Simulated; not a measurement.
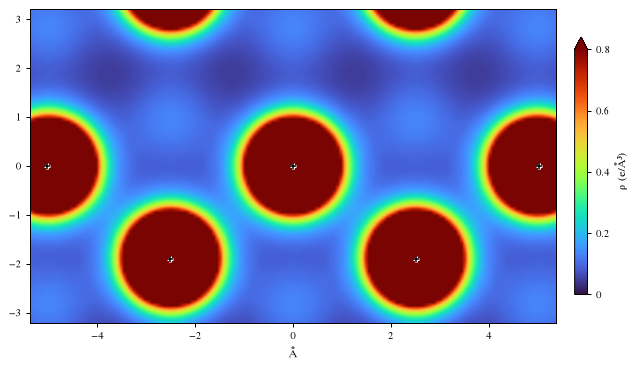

The valence electron density on a plane through atoms (crosses mark nuclei in the plane).

The calculation used DFT PBEsol, scalar-relativistic, plane waves, PAW.

Candidates:
A. Mg₃ZnO₄, a = 4.08 Å, b = 4.14 Å, c = 4.33 Å, α = 92.98°, β = 90.45°, γ = 92.67°. Space group P1; a structure from a database of computed crystals, not necessarily the ambient phase; changed on purpose from its base cell (all atoms moved at random (sigma 0.06 A a component), cell strained at random (sigma 0.03)); not relaxed (largest force 1.1 eV/Å); computed pressure about 9 GPa in this cell.
B. Hg, a = 3.30 Å, b = 3.30 Å, c = 5.03 Å, α = 90.00°, β = 90.00°, γ = 120.00°. Space group P6₃/mmc; a cell that goes back to a database of computed crystals (as listed there, or changed since), not necessarily the ambient phase.

> Which candidate gave the map?

Candidate B: Hg on the (110) plane of the conventional cell, which holds Hg. Hg–Hg (3.16 Å): the density is about 0.17 e/Å³ at the midpoint.

Wall times: PBEsol cell relaxation (2 atoms), 26 s on one thread; PBEsol single point (8 atoms), 40 s on 2 threads. The processor wasn't recorded. The times give a sense of scale, and aren't a controlled comparison. The program was a development build.
